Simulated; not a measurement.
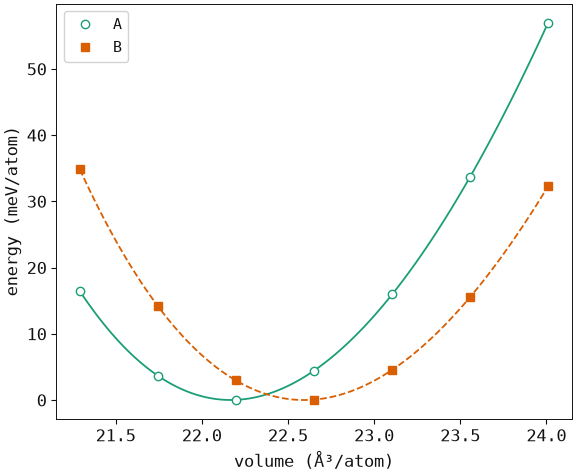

The figure compares two calculations of the energy against volume, each curve from its own zero. The first is for TePt, space group R-3m (No. 166).

The cell holds 4 atoms.

Method: plane-wave DFT, no spin polarisation; energies at scaled volumes of the given cell, shape and fractions fixed, counted from the fit's minimum, third-order Birch-Murnaghan fit. Level: PBEsol.

- k mesh: 8×8×8
- occupations: Fermi–Dirac
- smearing width: 0.05 eV
- potentials: built-in PAW
- wave cutoff: 420 eV
- density cutoff: 1680 eV

In the second, the level changes from PBEsol to LDA.

Q: Which of A and B is the second calculation, and what did the change do?

A: A. The equilibrium volume falls from 22.59 to 22.17 Å³/atom (−1.9 %) and the bulk modulus rises from 132 to 140 GPa (+6.1 %).

For both, limits of the calculation: spin-orbit coupling left out, heavy elements; the atomic fractions, and in a volume scan the shape, are frozen while scaling, which makes layered, chain and framework solids too stiff.

V0 and the bulk modulus come from third-order Birch–Murnaghan fits.

Timing: 16 timed runs behind this (inputs of 4 atoms) took 9.1 to 82 s of wall time each (median 12 s), on one thread of Intel Xeon at 2.3 GHz. Of these: PBEsol single point (7 runs), 9.6 to 14 s each; PBEsol equation of state, 82 s. Each time covers all that its run computed. The hosts were shared, so the times are rough. The program was a development build.
